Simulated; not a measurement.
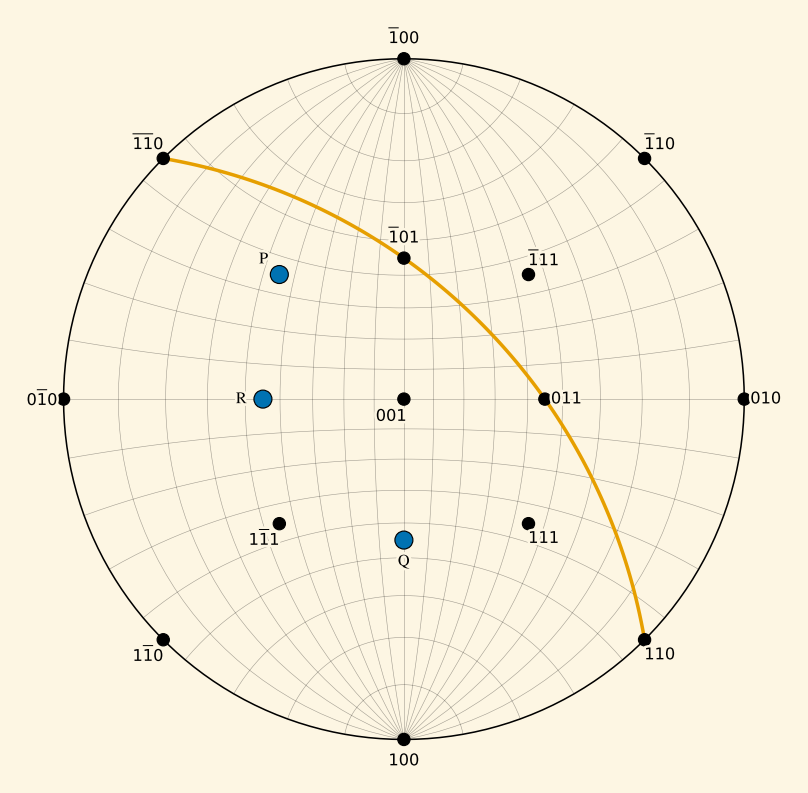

Crystal: ZrAl3, the geometry relaxed with the program, DFT PBE, scalar-relativistic, plane waves, PAW. Stereographic projection of plane normals (upper hemisphere) centred on (0 0 1). Symmetry computed with spglib at a tolerance of 0.002 Å; standard conventional cell.

a = 4.105 Å, b = 4.105 Å, c = 4.105 Å, α = 90.00°, β = 90.00°, γ = 90.00°.

Q: Index the poles marked P, Q, R.

A: P is (−1 −1 1), 54.7° from the centre; Q is (1 0 1), 45.0° from the centre; R is (0 −1 1), 45.0° from the centre.

Q: Which zone does the coloured great circle trace?

A: The zone [1 −1 1]: its poles satisfy h − k + l = 0.

Q: What is the angle between the normals of (−1 1 1) and (1 0 0), and what are their d_hkl = 1/|g|?

A: 125.3°; d = 2.370 Å and 4.105 Å.

Time and hardware: a run of the PBE cell relaxation behind this (4 atoms in its input) took 6.1 s on one thread of AMD EPYC 9R45 (Zen 5). The host was shared, so the time is rough. The program was a development build.
